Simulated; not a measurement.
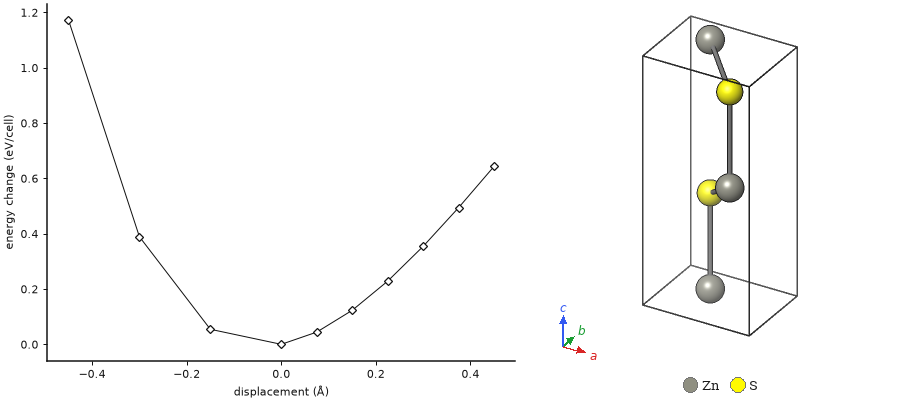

The plot gives the computed energy change against displacement for ZnS, space group P6_3mc (No. 186). The cell is drawn beside the plot.

Structure:
```xyz
4
Lattice="3.8110 0.0000 0.0000 -1.9055 3.3004 0.0000 0.0000 0.0000 6.2340" Properties=species:S:1:pos:R:3 pbc="T T T"
Zn    0.0000    2.2003    0.0000
Zn    1.9055    1.1001    3.1170
S     0.0000    2.2003    2.4001
S     1.9055    1.1001    5.5171
```

How it was computed, with an electronic-structure code: one atom of a crystal moved along a line, all else fixed, by plane-wave density functional theory with PAW datasets, free energies less that of the undisturbed cell, pressure positive in compression; scalar-relativistic. Level: PBE, no spin polarisation.

| setting | value |
| --- | --- |
| wave cutoff | 420 eV |
| k mesh | 12×12×6 |
| occupations | Gaussian |
| smearing width | 0.05 eV |
| k shift | (0, 0, 0) (mesh steps) |
| start | as given |
| moved atom | 3 |
| direction | (0, 0, 1) (Cartesian unit vector) |

From this curve and the settings, what does the calculation give for the force along the direction (sum over moved atoms), pressure and gap on the k mesh at the same points?

The force along the direction (sum over moved atoms) falls from 7.28 eV/Å at displacement −0.450 Å to −2.03 eV/Å at 0.450 Å, and changes sign near −0.03 Å. The pressure goes from 7.209 GPa at displacement −0.450 Å to 5.265 GPa at 0.450 Å, not monotonically, with a low of 2.331 GPa at 0.000 Å. The gap on the k mesh stays open and runs from 1.839 eV at displacement −0.450 Å to 2.193 eV at 0.450 Å, with its largest value, 2.248 eV, at 0.000 Å.

```
displacement (Å)  force along the direction (sum over moved atoms) (eV/Å)  pressure (GPa)  gap on the k mesh (eV)
          -0.450                                                     7.28           7.209                   1.839
          -0.300                                                     3.49           3.832                   2.038
          -0.150                                                     1.16           2.448                   2.177
           0.000                                                    -0.32           2.331                   2.248
           0.075                                                    -0.84           2.585                   2.237
           0.150                                                    -1.25           2.981                   2.234
           0.225                                                    -1.56           3.479                   2.242
           0.300                                                    -1.78           4.044                   2.236
           0.375                                                    -1.94           4.647                   2.225
           0.450                                                    -2.03           5.265                   2.193
```

Note: reference crystal is not relaxed.

Timing: 10 of the runs behind this (PBE single point; inputs of 4 atoms) took 7.8 to 30 s of wall time each (median 9.8 s), on 1 to 2 threads of AMD EPYC (Zen 3) or Intel Xeon Platinum 8259CL (Skylake/Cascade Lake). Launch command of the longest: `dft run input.yaml --threads 1 --pin off --max-ram 2560MiB --backend cpu --events-out ev --progress --plain --runs-dir out`. The hosts were shared, and the program was a development build.
